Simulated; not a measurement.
```
Ti O
1.0
     4.59220    0.00000    0.00000
     0.00000    4.59220    0.00000
     0.00000    0.00000    2.95740
Ti O
2 4
Direct
  0.00000 0.00000 0.00000
  0.50000 0.50000 0.50000
  0.30496 0.30496 0.00000
  0.19504 0.80496 0.50000
  0.69504 0.69504 0.00000
  0.80496 0.19504 0.50000
```

Space group P4_2/mnm; the calculation finds a residual pressure of about 9 GPa at this fixed cell. Effective Hubbard U: 4.0 eV on Ti d.

Method: DFT PBE+U, scalar-relativistic, plane waves, PAW.

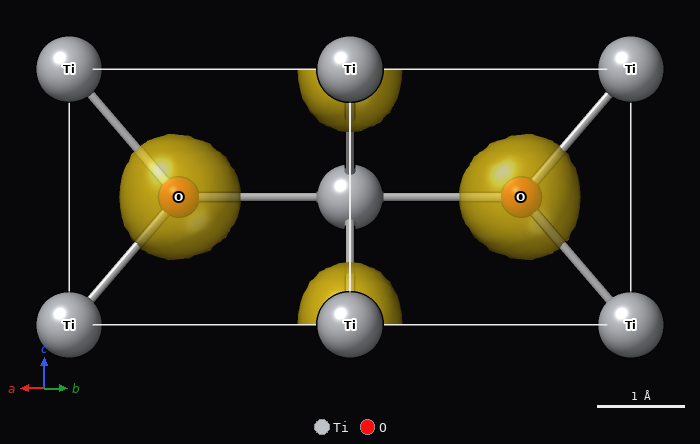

TiO2. Density of the Kohn–Sham states from −3.9 to −1.9 eV about the valence-band maximum (the middle third of the upper valence band), scaled to one electron a cell: yellow surface at 0.04 1/Å³, in the conventional cell seen along [110].

The plotted fields are those of the smooth pseudo-waves, so they aren't physical inside the PAW spheres.

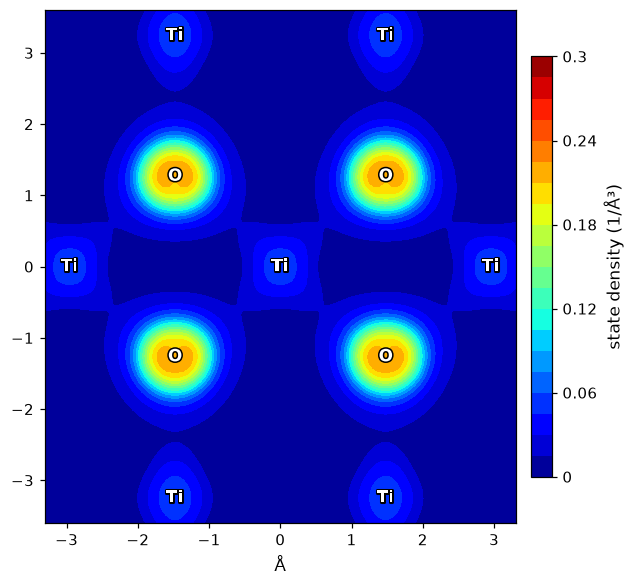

Also shown: a map on the (110) plane of the conventional cell.

Q: Describe these states.

A: Löwdin projections on the PAW files' atomic orbitals give O 2p (85 %) and Ti 3d (15 %).
In space (atomic cells sized by Bader volumes) the density divides as O about 90 % and Ti about 10 %.

Cost: of two timed runs behind this (inputs of 6 atoms), the shorter took 3.1 s of wall time and the longer 30 s, on 2 threads of Intel Xeon Platinum 8375C (Ice Lake). Launch command: `dft run input.yaml --threads 2 --pin off --max-ram 4096MiB --backend cpu --events-out ev --progress --plain --runs-dir out`. The hosts were shared with other jobs. The program was a development build.
